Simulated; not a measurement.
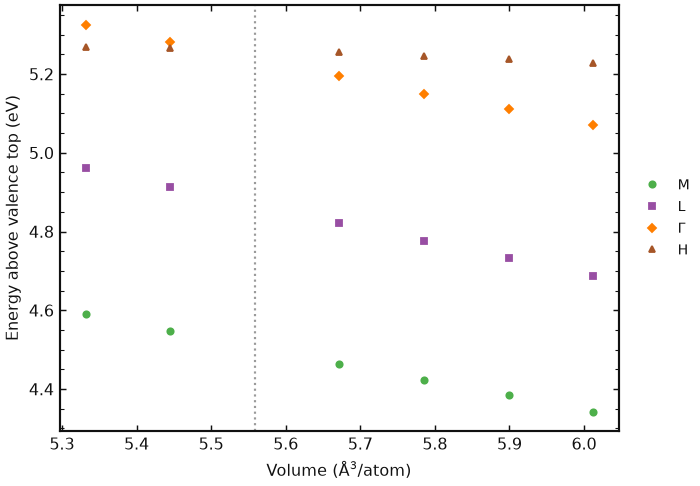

Lowest conduction level at each named k point, counted from the valence-band top at Γ. One run is left out (dotted line).

System: C, space group P6_3/mmc (No. 194), 8 atoms in the cell. The cell is scaled at fixed shape and fractional positions. At 5.67 Å³/atom, a = 2.522 Å, c = 8.237 Å (hexagonal axes). Method: revPBE with D4 dispersion, built-in PAW, no spin polarisation, no spin-orbit coupling, 12×12×4 k mesh, 420 eV cutoff.

| volume | M (eV) | L (eV) | Γ (eV) | H (eV) |
| --- | --- | --- | --- | --- |
| 5.33 Å³/atom | 4.59 | 4.96 | 5.33 | 5.27 |
| 5.45 Å³/atom | 4.55 | 4.91 | 5.28 | 5.27 |
| 5.67 Å³/atom | 4.46 | 4.82 | 5.19 | 5.26 |
| 5.79 Å³/atom | 4.42 | 4.78 | 5.15 | 5.25 |
| 5.90 Å³/atom | 4.38 | 4.73 | 5.11 | 5.24 |
| 6.01 Å³/atom | 4.34 | 4.69 | 5.07 | 5.23 |

> Fill in the row for 5.56 Å³/atom.

Fits through the other points against the logarithm of the volume give 4.51 eV at M, 4.87 eV at L, 5.24 eV at Γ and 5.26 eV at H (straight lines). The run itself gives 4.51, 4.87, 5.24 and 5.26 eV, within 0.01 eV of the estimates.

The smallest gap over all k points computed is 4.56, 4.51, 4.46, 4.42, 4.37, 4.33 and 4.28 eV in turn; it lies up to 0.06 eV under the lowest value plotted. The PAW data sets were made with another functional. LDA, GGA and most meta-GGA functionals understate gaps. This is a hexagonal form of diamond, not graphite.

Cost: 7 timed runs behind this (revPBE+D4 single point; inputs of 8 atoms) needed 1.1 to 1.3 s of wall time each (median 1.1 s), on 2 threads of AMD EPYC 9B45 (Zen 5). Launch command: `dft run input.yaml --threads 2 --pin off --max-ram 5120MiB --backend cpu --events-out ev --progress --plain --runs-dir out`. The hosts were shared, and the program was a development build.
